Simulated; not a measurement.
SnClF

The calculation's input:

```
crystal:
  lattice:
    - [3.9880353574, 0.0, 0.0]
    - [0.0, 4.1523424141, 0.0]
    - [0.0, 0.0, 7.2691811083]
  atoms:
    - { symbol: Sn, position: [0.0, 0.5, 0.8010668729] }
    - { symbol: Sn, position: [0.5, 0.0, 0.1989331271] }
    - { symbol: Cl, position: [0.5, 0.0, 0.6587259981] }
    - { symbol: Cl, position: [0.0, 0.5, 0.3412740019] }
    - { symbol: F, position: [0.5, 0.5, -0.0014191445] }
    - { symbol: F, position: [0.0, 0.0, 0.0014191445] }
kpoints:
  mp_grid: { grid: [4, 4, 2] }
  band_path:
    path:
      - [0.0, 0.0, 0.0]
      - [0.0, 0.5, 0.0]
      - [0.5, 0.5, 0.0]
      - [0.0, 0.0, 0.5]
      - [0.0, 0.5, 0.5]
      - [0.5, 0.5, 0.5]
      - [0.0, 0.432292, -0.5]
    npoints: 1
hamiltonian:
  xc: hse06
scf:
  occupations: { method: fixed }
  n_extra_bands: 5
output:
  forces: true
  stress: true
  eigenvalues: true
  write_density: true
  write_potential: true
  elf: true
  volumetric_format: npy
```

Launched as:

```sh
dft run input.yaml --threads 4 --pin off --max-ram 4608MiB --backend cpu --events-out ev --progress --plain --runs-dir out
```

Below, planes, directions and counts refer to the conventional cell (a = 3.99 Å, b = 4.15 Å, c = 7.27 Å, α = 90.00°, β = 90.00°, γ = 90.00°).

Space group Pmmn; a cell that goes back to a database of computed crystals (as listed there, or changed since), not necessarily the ambient phase; started from the database structure prototype, which need not be the ambient phase; changed on purpose from its base cell (uniaxial y strain +4.1%).

Method: DFT, HSE06, plane waves, PAW.

In a PAW calculation such maps are meaningful between the atoms, not at the nuclei.

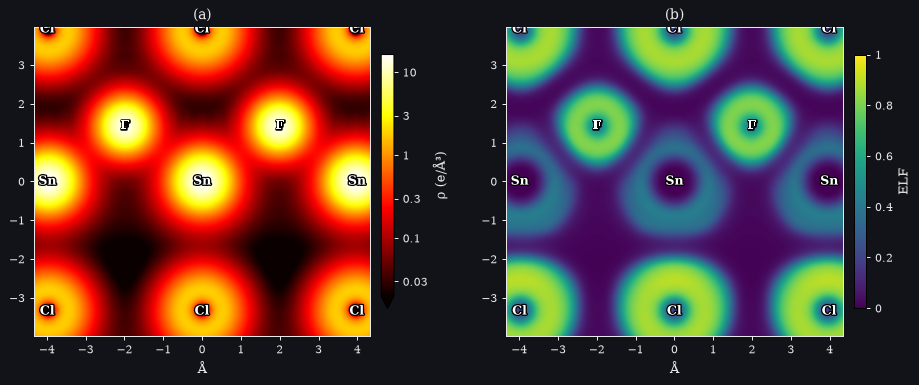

Figure 1. (a) valence electron density; (b) ELF on the (010) plane of the conventional cell.

### Describe what can be read from this map.

The plane passes through Sn, Cl and F nuclei. Sn–F (2.46 Å): the density is about 0.26 e/Å³ at the midpoint; the ELF is about 0.15 at the midpoint (no shared electron pair shows on this line). Between the atoms the lowest density in this plane is 0.01 e/Å³.

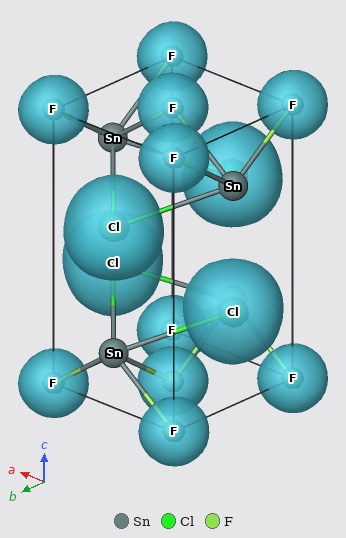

Figure 2. Isosurface of the ELF at 0.65 (cyan), seen at an oblique angle. Only the valence region is drawn (cores and ρ < 0.01 e/Å³ removed). Sticks mark near contacts.

### Identify the bonds, lone pairs and shells in this picture.

The ELF exceeds this value in two regions wrapped around Cl (the valence shell of each) and two regions wrapped around F (the valence shell of each), counted in one cell of 6 atoms. Regions shared between cells count once. Along the contacts the grid gives the following. Sn–Cl (3.06 Å): the ELF peaks at about 0.85 in the valence shell of Cl, 0.8 Å from its nucleus, and drops to about 0.15 between the two atoms: no localised pair shows between them.

### Does the calculation make it a metal, or give it a gap?

It is gapped, with a Kohn–Sham gap of 3.3 eV at the computed k-points (the band edges may lie off the mesh, which would make the gap smaller).

The HSE06 single point behind this (6 atoms in its input) took 54 s of wall time on 4 threads of Arm Neoverse V1, with a peak memory of 1.9 GiB. The host was shared with other jobs. The program was a development build.
